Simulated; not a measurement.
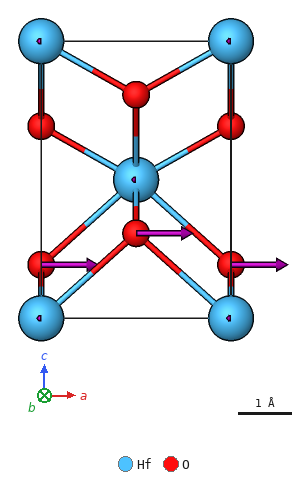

Solid HfO₂ (P4_2/nmc): a normal mode at the zone centre (one arbitrary combination within a set of 2 degenerate modes) is frozen in with the cell fixed, the amplitude being the largest displacement of an atom. The picture shows the reference cell. The purple arrows give the direction of positive displacement. A ball-and-stick model of the cell of the calculation, seen along the b axis.

Theory: DFT PBE, scalar-relativistic, plane waves, PAW. Settings: plane-wave cutoff 420 eV; k-point mesh 6 × 6 × 4; occupations gaussian; smearing width 0.05 eV; no spin polarisation. Energies (free energies at the smearing named) are counted from the relaxed crystal.

```xyz
6
Lattice="3.6043 0.0000 0.0000 0.0000 3.6043 0.0000 0.0000 0.0000 5.2640" Properties=species:S:1:pos:R:3 pbc="T T T"
Hf    1.8022    1.8022    2.6320
Hf    0.0000    0.0000    0.0000
O     0.0000    1.8022    3.6493
O     1.8022    0.0000    4.2467
O     1.8022    0.0000    1.6147
O     0.0000    1.8022    1.0173
```

Predict the energy profile (the amplitude: −0.40, −0.30, −0.20, −0.10, 0.00, 0.05, 0.10, 0.15, 0.20, 0.25, 0.30, 0.35, 0.40 Å).

Answer.
```tsv
largest displacement (Å)	ΔE (meV/cell)
−0.40	108.9
−0.30	38.2
−0.20	8.7
−0.10	0.8
0.00	0.0
0.05	0.1
0.10	0.8
0.15	3.2
0.20	8.7
0.25	19.6
0.30	38.2
0.35	67.1
0.40	108.9
```

Points that are alike by symmetry were computed once.

The harmonic wavenumber of the mode is 23 cm⁻¹, a stable vibration. Of the computed points the lowest is at the amplitude 0.00 Å, 0.0 meV/cell. At the ends of the scan the energy is 108.9 meV/cell (−0.40 Å) and 108.9 meV/cell (0.40 Å). The well is symmetric. At the highest point the shortest interatomic distance is 2.03 Å, against 2.07 Å in the reference.

Wall time of the runs, where recorded: PBE single point (9 runs, 6 atoms), 4.3 to 9 s each on 1 to 2 threads; PBE phonon run, 37 s on 2 threads. They ran on Arm Neoverse V2. Launch command of the longest: `dft run input.yaml --threads 2 --pin off --max-ram 5120MiB --backend cpu --events-out ev --progress --plain --runs-dir out`. This isn't a like-for-like benchmark. The hosts were shared, so the times are rough. The program was a development build.
